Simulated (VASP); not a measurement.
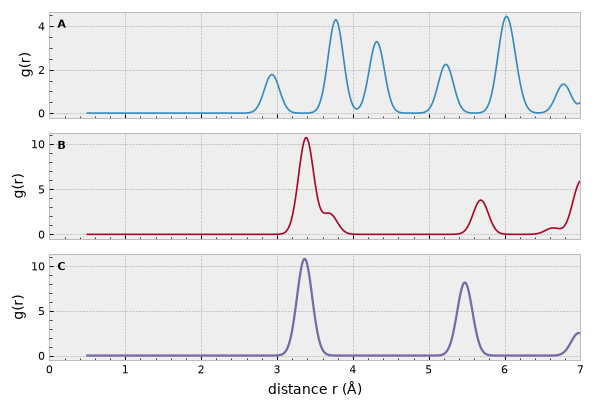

Calculated partial radial distribution functions of SrGe2Ru2, each distance broadened by a Gaussian of σ = 0.10 Å. It is based on a cell listed in the Materials Project, as set up for an electronic-structure calculation.

```cif
data_structure
_symmetry_space_group_name_H-M 'I4/mmm'
_symmetry_Int_Tables_number 139
_cell_length_a 4.3217
_cell_length_b 4.3217
_cell_length_c 10.3342
_cell_angle_alpha 90.000
_cell_angle_beta 90.000
_cell_angle_gamma 90.000
_cell_volume 193.01
loop_
_atom_site_label
_atom_site_type_symbol
_atom_site_symmetry_multiplicity
_atom_site_Wyckoff_symbol
_atom_site_fract_x
_atom_site_fract_y
_atom_site_fract_z
_atom_site_occupancy
Ru1 Ru 4 d 0.50000 0.00000 0.25000 1
Sr1 Sr 2 a 0.00000 0.00000 0.00000 1
Ge1 Ge 4 e 0.00000 0.00000 0.35782 1
```

Assign each lettered curve to its atom pair.

panel A is Ge–Ge (first distance 2.94 Å); panel B is Sr–Ge (first distance 3.39 Å); panel C is Ru–Sr (first distance 3.37 Å).

Give the first two coordination shells of each pair (distances closer than 0.12 Å counted as one shell; neighbours averaged over all atoms of the first element).

```tsv
pair	first shell (Å)	neighbours in it	second shell (Å)	neighbours in the second
Ge–Ge	2.94	1 Ge per Ge	3.78	4
Sr–Ge	3.39	8 Ge per Sr	3.70	2
Ru–Sr	3.37	4 Sr per Ru	5.48	8
```

Cost: the PBE single point behind this (5 atoms in its input) took 6.4 min of wall time on one MPI rank of Intel Xeon Platinum 8559C (Emerald Rapids). Launch command: `mpirun -np 1 vasp_std > vasp.out`. The host was shared with other jobs, which can slow a run.
